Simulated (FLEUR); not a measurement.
# Sb: 7 runs along one coordinate

System: Sb (R-3m, 2 atoms in the cell).
Method: Kohn-Sham DFT of a periodic cell, PBEsol, all-electron, no spin polarisation (FLEUR MaX-R8.1 (later development tree)).

The 7 runs differ only in the geometry, by an even scaling of the cell at fixed fractional positions. The structure derives from an entry of the Crystallography Open Database.

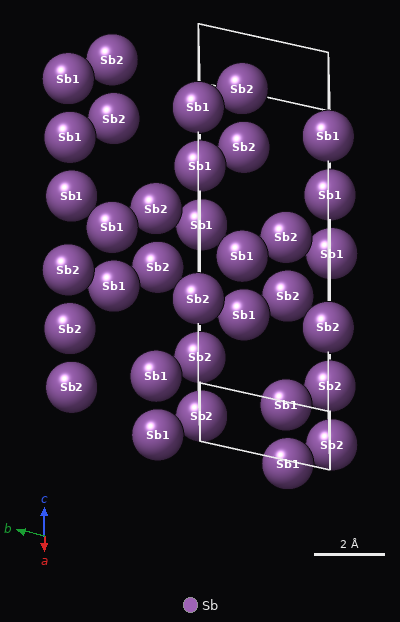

Figure 1. The structure of run 4 (spheres-only view of the cell 3 times as large as that of the calculation, set on its symmetry axes, repeated 2 × 2 × 1, seen at an oblique angle; atoms are numbered from 1 in the order of the input). An atom can appear more than once, as a periodic image.

**Input of run 4**
```
<?xml version="1.0" encoding="UTF-8" standalone="no"?>
<fleurInput fleurInputVersion="0.39">
   <comment>
      Sb                                                                                                  
   </comment>
   <calculationSetup>
      <cutoffs Kmax="4.1" Gmax="12.7" GmaxXC="12.7" numbands="0"/>
      <scfLoop itmax="60" minDistance="0.00001" maxIterBroyd="15" imix="Anderson" alpha="0.05" precondParam="0.0" spinf="2.0" sdNocoIR="T"/>
      <coreElectrons ctail="T" frcor="F" kcrel="0" coretail_lmax="0"/>
      <xcFunctional name="PBEs" relativisticCorrections="F"/>
      <magnetism jspins="1"/>
      <soc l_soc="F" theta="0.0" phi="0.0" spav="F"/>
      <expertModes spex="0" secvar="F"/>
      <geometryOptimization l_f="T" forcealpha="1.0" forcemix="BFGS" epsdisp="0.0005" epsforce="0.0002"/>
      <ldaU l_linMix="F" mixParam="0.05" spinf="1.0"/>
   </calculationSetup>
   <cell>
      <bzIntegration valenceElectrons="42.0" mode="hist" fermiSmearingEnergy="0.00183747">
         <kPointListSelection listName="default-1"/>
         <!-- k-points included here -->
         <xi:include xmlns:xi="http://www.w3.org/2001/XInclude" href="kpts.xml"> </xi:include>
      </bzIntegration>
      <!-- symmetry operations included here -->
      <xi:include xmlns:xi="http://www.w3.org/2001/XInclude" href="sym.xml"> </xi:include>
      <bulkLattice scale="1.0">
         <bravaisMatrix>
            <row-1>    4.0708480176133195     2.3503051988212298     7.1015907762468000</row-1>
            <row-2>   -4.0708480176133195     2.3503051988212298     7.1015907762468000</row-2>
            <row-3>    0.0000000000000000    -4.7006103976424596     7.1015907762468000</row-3>
         </bravaisMatrix>
      </bulkLattice>
   </cell>
   <atomSpecies>
      <species name="Antimony (Sb)" element="Sb" atomicNumber="51">
         <mtSphere radius="2.47" gridPoints="843" logIncrement="0.015"/>
         <atomicCutoffs lmax="10" lnonsphr="10"/>
         <electronConfig flipSpins="F">
            <coreConfig>(1s1/2) (2s1/2) (2p1/2) (2p3/2) (3s1/2) (3p1/2) (3p3/2) (4s1/2) (3d3/2) (3d5/2)</coreConfig>
            <valenceConfig>(4p1/2) (4p3/2) (5s1/2) (4d3/2) (4d5/2) (5p1/2) (5p3/2)</valenceConfig>
            <stateOccupation state="(5p1/2)" spinUp="0.500000" spinDown="0.500000"/>
            <stateOccupation state="(5p3/2)" spinUp="1.000000" spinDown="1.000000"/>
         </electronConfig>
         <energyParameters s="5" p="5" d="5" f="4"/>
         <lo type="SCLO" l="1" n="4" eDeriv="0"/>
         <lo type="SCLO" l="1" n="4" eDeriv="1"/>
         <lo type="SCLO" l="2" n="4" eDeriv="0"/>
         <lo type="SCLO" l="2" n="4" eDeriv="1"/>
         <lo type="SCLO" l="0" n="5" eDeriv="2"/>
         <lo type="SCLO" l="3" n="4" eDeriv="2"/>
      </species>
   </atomSpecies>
   <atomGroups>
      <atomGroup species="Antimony (Sb)">
         <relPos label="                   1">-.2334900000 -.2334900000 -.2334900000</relPos>
         <relPos label="                   2">.2334900000 .2334900000 .2334900000</relPos>
         <force calculate="T" relaxXYZ="TTT"/>
      </atomGroup>
   </atomGroups>
   <output dos="F" band="F" slice="F">
      <checks vchk="F" cdinf="F"/>
      <bandDOS minEnergy="-.5*Htr" maxEnergy="0.5*Htr" sigma="0.015" storeEVData="T"/>
      <vacuumDOS vacdos="F" integ="F" star="F" nstars="0" locx1="0.0" locy1="0.0" locx2="0.0" locy2="0.0" nstm="0" tworkf="0.0"/>
      <unfoldingBand unfoldBand="F" supercellX="1" supercellY="1" supercellZ="1"/>
      <plotting iplot="0" polar="F">
         <plot TwoD="T" vec1="  1.0  0.0  0.0" vec2="  0.0  1.0  0.0" vec3="  0.0  0.0  1.0" zero="  0.0  0.0  0.0" file="plot"/>
      </plotting>
      <chargeDensitySlicing numkpt="0" minEigenval="0.0" maxEigenval="0.0" nnne="0" pallst="F"/>
      <specialOutput eonly="F"/>
      <moessbauerParams electricFieldGradient="T" isomerShift="T" coreHyperfine="T" valenceHyperfine="T"/>
      <magneticCircularDichroism mcd="F" energyLo="-10.0" energyUp="0.0"/>
   </output>
  <!-- We include the file relax.xml here to enable relaxations (see documentation) -->
  <xi:include xmlns:xi="http://www.w3.org/2001/XInclude" href="relax.xml"> <xi:fallback/> </xi:include>
</fleurInput>
```

Command:
```bash
inpgen -f crystal.txt -profile fastHighL; fleur_MPI
```

Lattice vectors (Å) and fractional positions of run 4:
```
   2.154200    1.243728    3.758000
  -2.154200    1.243728    3.758000
   0.000000   -2.487456    3.758000
Sb  0.766510  0.766510  0.766510
Sb  0.233490  0.233490  0.233490
```

Run 6 has the same physical settings and fractional positions; its lattice vectors (Å) are:
```
   2.182548    1.260095    3.807453
  -2.182548    1.260095    3.807453
   0.000000   -2.520189    3.807453
```

**Results, with one run withheld**

```tsv
run	volume per atom (Å³)	free energy per atom, from the lowest run given (meV)
1	28.393	22.17
2	28.998	9.55
3	29.602	2.35
4	30.206	0.00
5	30.810	2.01
6	31.414	?
7	32.018	17.24
```

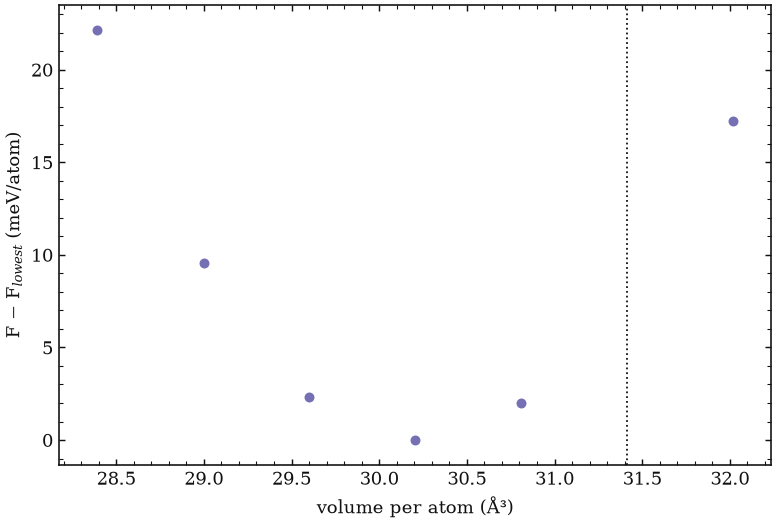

Figure 2. Free energy per atom of the runs given; the dotted line marks run 6.

What should run 6 give?

A cubic polynomial in V^(−2/3) (the Birch–Murnaghan form), fitted to the 6 runs given, misses them by at most 0.01 meV per atom. With x = V^(−2/3) − 0.10365 Å⁻², it reads F = 0.38992 + 1326.1 x + 1.151e+06 x² + 2.8987e+06 x³ (meV per atom). At run 6 it gives 7.88 meV per atom, and the run itself gives 7.90. The fit has its minimum at 30.219 Å³ per atom, where V d²F/dV² gives 57.4 GPa. Cell shape and fractional positions are held, so this is the stiffness under even scaling; the relaxed bulk modulus wasn't computed.

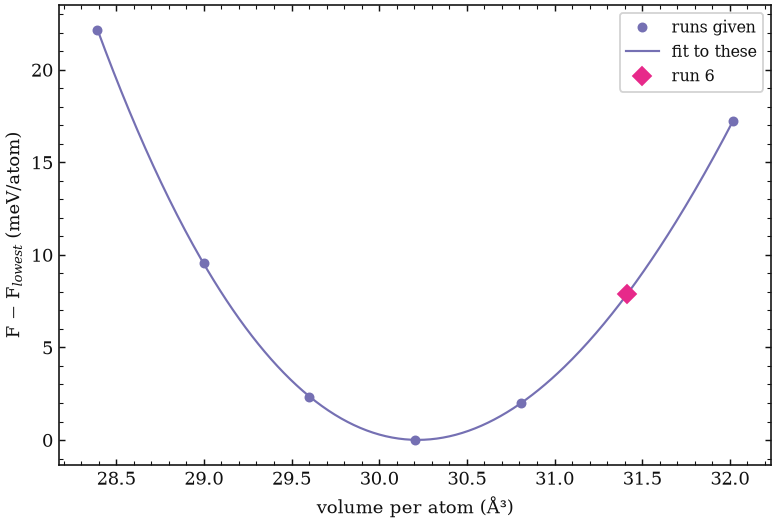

Figure 3. The fit and the withheld run.

**Output (run 6)**
```
Welcome to FLEUR        (www.flapw.de)
      MaX-Release 8.1          (www.max-centre.eu)

 ========== k-point set info ==========
 Selected k-point list: default-1
 k-point list type: mesh
 8 x 8 x 8
 Number of k points: 65

 ------------Calculation Setup---------------------------
 Number of MPI-tasks      :            1
 Number of PE/node        :            1
 Number of OMP-threads    :            1
 Most efficient MPI parallelization for:
           1           5          13          65
 Additional eigenvalue parallelization possible
 Number of basis functions:          592
 Approximate size of matrices (H+S) per k-point:         0.005 GB
 --------------------------------------------------------

 Iteration:     1   Distance:       4.85266382 me/bohr^3

 Iteration:     2   Distance:       4.55345468 me/bohr^3

 Iteration:     3   Distance:       1.42222761 me/bohr^3

 Iteration:     4   Distance:       0.22910955 me/bohr^3

 Iteration:     5   Distance:       0.21881571 me/bohr^3

 Iteration:     6   Distance:       0.04488977 me/bohr^3

 Iteration:     7   Distance:       0.00808374 me/bohr^3

 Iteration:     8   Distance:       0.00648755 me/bohr^3

 Iteration:     9   Distance:       0.00059720 me/bohr^3

 Iteration:    10   Distance:       0.00016384 me/bohr^3

 Iteration:    11   Distance:       0.00006108 me/bohr^3

 Iteration:    12   Distance:       0.00000725 me/bohr^3

 ********************************************************************
 Run finished successfully
 Stop message:
   all done
 ********************************************************************
```

Wall time of the runs with 2 atoms in the input: PBEsol equation of state (6 runs), 78 to 97 s each; PBEsol single point, 2.3 min. They ran on one thread of Arm Neoverse V2. The times give a sense of scale, and aren't a controlled comparison. The hosts were shared, so the times are rough.
